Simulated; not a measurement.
**Geometry relaxation of Al16As16H (part 3 of 3)**

Continued. System: Al16As16H (defect cell, 33 atoms in the cell). Method: DFT PBE, scalar-relativistic, plane waves, PAW, spin-polarised; cutoff 420 eV, 2×2×2 k-mesh, Gaussian smearing of 0.01 eV, collinear spins. The structure derives from a Materials Project entry. It belongs to a series of runs on one base structure; here: H interstitial, charge +0, atoms relaxed at the host's cell.

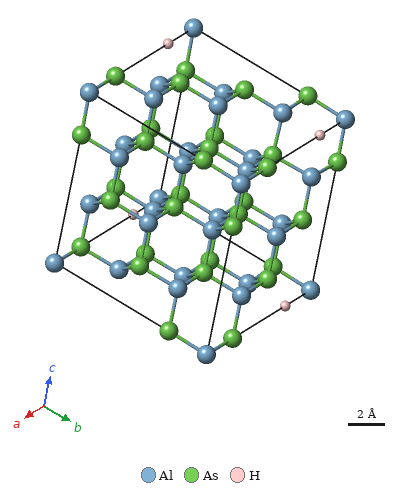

**Figure 1.** The geometry at step 2 of the log (ball-and-stick view of the cell of the calculation, seen at an oblique angle).

**File populations.tsv**
```
# site	symbol	l	j	q_up	q_dn
# orbitals = lowdin
# n_electrons = 289.000000
# spilling = 0.002893
0	Al	0_3S	-	0.450072	0.449466
0	Al	1_3P	-	0.857997	0.850221
1	Al	0_3S	-	0.450072	0.449466
1	Al	1_3P	-	0.857997	0.850221
2	Al	0_3S	-	0.450072	0.449466
2	Al	1_3P	-	0.857997	0.850221
3	Al	0_3S	-	0.450254	0.446250
3	Al	1_3P	-	0.861940	0.868811
4	Al	0_3S	-	0.450072	0.449466
4	Al	1_3P	-	0.857997	0.850221
5	Al	0_3S	-	0.450072	0.449466
5	Al	1_3P	-	0.857997	0.850221
6	Al	0_3S	-	0.450072	0.449466
6	Al	1_3P	-	0.857997	0.850221
7	Al	0_3S	-	0.450072	0.449466
7	Al	1_3P	-	0.857997	0.850221
8	Al	0_3S	-	0.450254	0.446250
8	Al	1_3P	-	0.861940	0.868811
9	Al	0_3S	-	0.450254	0.446250
9	Al	1_3P	-	0.861940	0.868811
10	Al	0_3S	-	0.450072	0.449466
10	Al	1_3P	-	0.857997	0.850221
11	Al	0_3S	-	0.450072	0.449466
11	Al	1_3P	-	0.857997	0.850221
12	Al	0_3S	-	0.450254	0.446250
12	Al	1_3P	-	0.861940	0.868811
13	Al	0_3S	-	0.450072	0.449466
13	Al	1_3P	-	0.857997	0.850221
14	Al	0_3S	-	0.450072	0.449466
14	Al	1_3P	-	0.857997	0.850221
15	Al	0_3S	-	0.450072	0.449466
15	Al	1_3P	-	0.857997	0.850221
16	As	0_4S	-	0.741875	0.737821
16	As	1_4P	-	1.938815	1.923178
16	As	2_3D	-	4.998350	4.998353
17	As	0_4S	-	0.736974	0.736672
17	As	1_4P	-	1.939493	1.928605
17	As	2_3D	-	4.998292	4.998289
18	As	0_4S	-	0.739767	0.738116
18	As	1_4P	-	1.944752	1.907253
18	As	2_3D	-	4.998322	4.998322
19	As	0_4S	-	0.741875	0.737821
19	As	1_4P	-	1.938815	1.923178
19	As	2_3D	-	4.998350	4.998353
20	As	0_4S	-	0.736974	0.736672
20	As	1_4P	-	1.939493	1.928605
20	As	2_3D	-	4.998292	4.998289
21	As	0_4S	-	0.741875	0.737821
21	As	1_4P	-	1.938815	1.923178
21	As	2_3D	-	4.998350	4.998353
22	As	0_4S	-	0.736974	0.736672
22	As	1_4P	-	1.939493	1.928605
22	As	2_3D	-	4.998292	4.998289
23	As	0_4S	-	0.736974	0.736672
23	As	1_4P	-	1.939493	1.928605
23	As	2_3D	-	4.998292	4.998289
24	As	0_4S	-	0.739767	0.738116
24	As	1_4P	-	1.944752	1.907253
24	As	2_3D	-	4.998322	4.998322
25	As	0_4S	-	0.739767	0.738116
25	As	1_4P	-	1.944752	1.907253
25	As	2_3D	-	4.998322	4.998322
26	As	0_4S	-	0.739767	0.738116
26	As	1_4P	-	1.944752	1.907253
26	As	2_3D	-	4.998322	4.998322
27	As	0_4S	-	0.741875	0.737821
27	As	1_4P	-	1.938815	1.923178
27	As	2_3D	-	4.998350	4.998353
28	As	0_4S	-	0.739767	0.738116
28	As	1_4P	-	1.944752	1.907253
28	As	2_3D	-	4.998322	4.998322
29	As	0_4S	-	0.739767	0.738116
29	As	1_4P	-	1.944752	1.907253
29	As	2_3D	-	4.998322	4.998322
30	As	0_4S	-	0.736974	0.736672
30	As	1_4P	-	1.939493	1.928605
30	As	2_3D	-	4.998292	4.998289
31	As	0_4S	-	0.736974	0.736672
31	As	1_4P	-	1.939493	1.928605
31	As	2_3D	-	4.998292	4.998289
32	H	0_1S	-	0.762219	0.256849
```

**Trajectory as extended XYZ (Å, eV, eV/Å), 3 frames, from step=1 to step=3**
```
33
Lattice="5.7279 5.7279 5.7279 -5.7279 5.7279 -5.7279 -5.7279 -5.7279 5.7279" Properties=species:S:1:pos:R:3:forces:R:3 step=1 energy=-86327.76414
Al   -5.7279    2.8640    2.8640    0.0089  -0.0048  -0.0048
Al    0.0000    5.7279    0.0000    0.0048   0.0089   0.0048
Al   -2.8640    2.8640    5.7279   -0.0048  -0.0089   0.0048
Al    0.0000    2.8640    2.8640    0.1520  -0.1520  -0.1520
Al    2.8640    5.7279    2.8640   -0.0048   0.0089  -0.0048
Al   -5.7279   -2.8640    2.8640    0.0048  -0.0048  -0.0089
Al    0.0000    0.0000    5.7279    0.0048   0.0048   0.0089
Al    2.8640    2.8640    5.7279   -0.0048  -0.0048   0.0089
Al    0.0000    0.0000    0.0000    0.1520   0.1520   0.1520
Al   -2.8640   -2.8640    5.7279   -0.1520  -0.1520   0.1520
Al   -2.8640    5.7279    2.8640   -0.0048   0.0048  -0.0089
Al   -5.7279    2.8640   -2.8640    0.0048  -0.0089  -0.0048
Al   -2.8640    5.7279   -2.8640   -0.1520   0.1520  -0.1520
Al   -5.7279    0.0000    0.0000    0.0089   0.0048   0.0048
Al   -2.8640    2.8640    0.0000   -0.0089  -0.0048   0.0048
Al   -2.8640    0.0000    2.8640   -0.0089   0.0048  -0.0048
As    4.2959    4.2959    4.2959   -0.0196  -0.0196  -0.0196
As   -1.4320    7.1599    1.4320    0.0000   0.0000   0.0000
As   -4.2959    4.2959   -4.2959    0.0000  -0.1203   0.0000
As   -1.4320    4.2959    4.2959   -0.0196   0.0196   0.0196
As   -4.2959    1.4320   -1.4320    0.0000   0.0000   0.0000
As   -1.4320    4.2959   -1.4320    0.0196  -0.0196   0.0196
As   -1.4320    1.4320    7.1599    0.0000   0.0000   0.0000
As   -4.2959   -1.4320    1.4320    0.0000   0.0000   0.0000
As   -1.4320    1.4320    1.4320   -0.1203   0.0000   0.0000
As    1.4320    4.2959    1.4320    0.0000   0.1203   0.0000
As   -4.2959   -4.2959    4.2959    0.0000   0.0000  -0.1203
As   -1.4320   -1.4320    4.2959    0.0196   0.0196  -0.0196
As    1.4320    1.4320    4.2959    0.0000   0.0000   0.1203
As   -7.1599    1.4320    1.4320    0.1203   0.0000   0.0000
As   -4.2959    4.2959    1.4320    0.0000   0.0000   0.0000
As   -4.2959    1.4320    4.2959    0.0000   0.0000   0.0000
H     1.4320    1.4320    1.4320    0.0000   0.0000   0.0000
33
Lattice="5.7279 5.7279 5.7279 -5.7279 5.7279 -5.7279 -5.7279 -5.7279 5.7279" Properties=species:S:1:pos:R:3:forces:R:3 step=2 energy=-86327.80153
Al   -5.7225    2.8745    2.8745   -0.0095   0.0227   0.0227
Al   -0.0106    5.7333   -0.0106   -0.0227  -0.0095  -0.0227
Al   -2.8534    2.8585    5.7173    0.0227   0.0095  -0.0227
Al    0.0310    2.8329    2.8329    0.0561  -0.0561  -0.0561
Al    2.8745    5.7333    2.8745    0.0227  -0.0095   0.0227
Al   -5.7385   -2.8534    2.8585   -0.0227   0.0227   0.0095
Al   -0.0106   -0.0106    5.7333   -0.0227  -0.0227  -0.0095
Al    2.8745    2.8745    5.7333    0.0227   0.0227  -0.0095
Al    0.0310    0.0310    0.0310    0.0561   0.0561   0.0561
Al   -2.8950   -2.8950    5.7590   -0.0561  -0.0561   0.0561
Al   -2.8534    5.7173    2.8585    0.0227  -0.0227   0.0095
Al   -5.7385    2.8585   -2.8534   -0.0227   0.0095   0.0227
Al   -2.8950    5.7590   -2.8950   -0.0561   0.0561  -0.0561
Al   -5.7225   -0.0106   -0.0106   -0.0095  -0.0227  -0.0227
Al   -2.8694    2.8745   -0.0106    0.0095   0.0227  -0.0227
Al   -2.8694   -0.0106    2.8745    0.0095  -0.0227   0.0227
As    4.3179    4.3179    4.3179   -0.0623  -0.0623  -0.0623
As   -1.4320    7.1599    1.4320    0.0000   0.0000   0.0000
As   -4.2959    4.2661   -4.2959    0.0000   0.0400   0.0000
As   -1.4100    4.2739    4.2739   -0.0623   0.0623   0.0623
As   -4.2959    1.4320   -1.4320    0.0000   0.0000   0.0000
As   -1.4540    4.3179   -1.4540    0.0623  -0.0623   0.0623
As   -1.4320    1.4320    7.1599    0.0000   0.0000   0.0000
As   -4.2959   -1.4320    1.4320    0.0000   0.0000   0.0000
As   -1.4618    1.4320    1.4320    0.0400   0.0000   0.0000
As    1.4320    4.3257    1.4320    0.0000  -0.0400   0.0000
As   -4.2959   -4.2959    4.2661    0.0000   0.0000   0.0400
As   -1.4540   -1.4540    4.3179    0.0623   0.0623  -0.0623
As    1.4320    1.4320    4.3257    0.0000   0.0000  -0.0400
As   -7.1301    1.4320    1.4320   -0.0400   0.0000   0.0000
As   -4.2959    4.2959    1.4320    0.0000   0.0000   0.0000
As   -4.2959    1.4320    4.2959    0.0000   0.0000   0.0000
H     1.4320    1.4320    1.4320    0.0000   0.0000   0.0000
33
Lattice="5.7279 5.7279 5.7279 -5.7279 5.7279 -5.7279 -5.7279 -5.7279 5.7279" Properties=species:S:1:pos:R:3:forces:R:3 step=3 energy=-86327.80520
Al   -5.7237    2.8762    2.8762   -0.0027   0.0013   0.0013
Al   -0.0122    5.7321   -0.0122   -0.0013  -0.0027  -0.0013
Al   -2.8517    2.8598    5.7157    0.0013   0.0027  -0.0013
Al    0.0373    2.8267    2.8267   -0.0049   0.0049   0.0049
Al    2.8762    5.7321    2.8762    0.0013  -0.0027   0.0013
Al   -5.7402   -2.8517    2.8598   -0.0013   0.0013   0.0027
Al   -0.0122   -0.0122    5.7321   -0.0013  -0.0013  -0.0027
Al    2.8762    2.8762    5.7321    0.0013   0.0013  -0.0027
Al    0.0373    0.0373    0.0373   -0.0049  -0.0049  -0.0049
Al   -2.9013   -2.9013    5.7652    0.0049   0.0049  -0.0049
Al   -2.8517    5.7157    2.8598    0.0013  -0.0013   0.0027
Al   -5.7402    2.8598   -2.8517   -0.0013   0.0027   0.0013
Al   -2.9013    5.7652   -2.9013    0.0049  -0.0049   0.0049
Al   -5.7237   -0.0122   -0.0122   -0.0027  -0.0013  -0.0013
Al   -2.8682    2.8762   -0.0122    0.0027   0.0013  -0.0013
Al   -2.8682   -0.0122    2.8762    0.0027  -0.0013   0.0013
As    4.3149    4.3149    4.3149    0.0052   0.0052   0.0052
As   -1.4320    7.1599    1.4320    0.0000   0.0000   0.0000
As   -4.2959    4.2677   -4.2959    0.0000  -0.0035   0.0000
As   -1.4130    4.2770    4.2770    0.0052  -0.0052  -0.0052
As   -4.2959    1.4320   -1.4320    0.0000   0.0000   0.0000
As   -1.4510    4.3149   -1.4510   -0.0052   0.0052  -0.0052
As   -1.4320    1.4320    7.1599    0.0000   0.0000   0.0000
As   -4.2959   -1.4320    1.4320    0.0000   0.0000   0.0000
As   -1.4602    1.4320    1.4320   -0.0035   0.0000   0.0000
As    1.4320    4.3242    1.4320    0.0000   0.0035   0.0000
As   -4.2959   -4.2959    4.2677    0.0000   0.0000  -0.0035
As   -1.4510   -1.4510    4.3149   -0.0052  -0.0052   0.0052
As    1.4320    1.4320    4.3242    0.0000   0.0000   0.0035
As   -7.1316    1.4320    1.4320    0.0035   0.0000   0.0000
As   -4.2959    4.2959    1.4320    0.0000   0.0000   0.0000
As   -4.2959    1.4320    4.2959    0.0000   0.0000   0.0000
H     1.4320    1.4320    1.4320    0.0000   0.0000   0.0000
```

This output came from the following input.

**Input**
```yaml
crystal:
  lattice:
    - [5.727912321, 5.727912321, 5.727912321]
    - [-5.727912321, 5.727912321, -5.727912321]
    - [-5.727912321, -5.727912321, 5.727912321]
  atoms:
    - { symbol: Al, position: [0.5, 0.75, 0.75] }
    - { symbol: Al, position: [0.5, 0.5, 0.0] }
    - { symbol: Al, position: [0.75, 0.5, 0.75] }
    - { symbol: Al, position: [0.5, 0.25, 0.25], spin: 0.091 }
    - { symbol: Al, position: [0.75, 0.25, 0.0] }
    - { symbol: Al, position: [0.0, 0.25, 0.75] }
    - { symbol: Al, position: [0.5, 0.0, 0.5] }
    - { symbol: Al, position: [0.75, 0.0, 0.25] }
    - { symbol: Al, position: [0.0, 0.0, 0.0], spin: 0.091 }
    - { symbol: Al, position: [0.25, 0.0, 0.75], spin: 0.091 }
    - { symbol: Al, position: [0.75, 0.75, 0.5] }
    - { symbol: Al, position: [0.0, 0.75, 0.25] }
    - { symbol: Al, position: [0.25, 0.75, 0.0], spin: 0.091 }
    - { symbol: Al, position: [0.0, 0.5, 0.5] }
    - { symbol: Al, position: [0.25, 0.5, 0.25] }
    - { symbol: Al, position: [0.25, 0.25, 0.5] }
    - { symbol: As, position: [0.75, 0.0, 0.0] }
    - { symbol: As, position: [0.75, 0.75, 0.25] }
    - { symbol: As, position: [0.0, 0.75, 0.0], spin: 0.091 }
    - { symbol: As, position: [0.75, 0.5, 0.5] }
    - { symbol: As, position: [0.0, 0.5, 0.25] }
    - { symbol: As, position: [0.25, 0.5, 0.0] }
    - { symbol: As, position: [0.75, 0.25, 0.75] }
    - { symbol: As, position: [0.0, 0.25, 0.5] }
    - { symbol: As, position: [0.25, 0.25, 0.25], spin: 0.091 }
    - { symbol: As, position: [0.5, 0.25, 0.0], spin: 0.091 }
    - { symbol: As, position: [0.0, 0.0, 0.75], spin: 0.091 }
    - { symbol: As, position: [0.25, 0.0, 0.5] }
    - { symbol: As, position: [0.5, 0.0, 0.25], spin: 0.091 }
    - { symbol: As, position: [0.25, 0.75, 0.75], spin: 0.091 }
    - { symbol: As, position: [0.5, 0.75, 0.5] }
    - { symbol: As, position: [0.5, 0.5, 0.75] }
    - { symbol: H, position: [0.25, 0.0, 0.0], spin: 0.091 }
  host:
    lattice:
      - [0.0, 2.8639561605, 2.8639561605]
      - [2.8639561605, 0.0, 2.8639561605]
      - [2.8639561605, 2.8639561605, 0.0]
    atoms:
      - { symbol: Al, position: [0.0, 0.0, 0.0] }
      - { symbol: As, position: [0.75, 0.75, 0.75] }
basis:
  ecutwfc: 420
  xc_grid: 2
kpoints:
  mp_grid: { grid: [2, 2, 2], shift: [0.5, 0.5, 0.5] }
hamiltonian:
  xc: pbe
scf:
  occupations: { method: gaussian, width: 0.01 }
output:
  forces: true
  stress: false
  eigenvalues: true
  populations: true
  charged_corrections:
    defect_position: [0.25, 0.0, 0.0]
    epsilon: [[11.5641, 0.0, 0.0], [0.0, 11.5641, 0.0], [0.0, 0.0, 11.5641]]
magnetization:
  spin_polarized: true
relax:
  adjacent_minimum: "off"
  f_tol: 0.025
  max_steps: 45
```

Launched with:
```bash
dft run input.yaml --threads 4 --pin off --max-ram 6144MiB --backend cpu --events-out ev --progress --plain --runs-dir out
```

**Results in brief**

```csv
quantity,value
outcome,converged
electrons treated,289
free energy,−86327.8052 eV
Fermi energy,5.821 eV
gap on the k-point mesh,0.51 eV
net moment of the cell,1.00 μB
integrated absolute moment,1.08 μB
final volume,751.71 Å³
largest force (length of the vector) at the end,0.009 eV/Å
hardware,"4 threads of Intel Xeon (Sapphire Rapids), 16 GiB of memory available, shared host"
wall time,47 s (CPU time 2.9 min)
peak memory,2.7 GiB
```
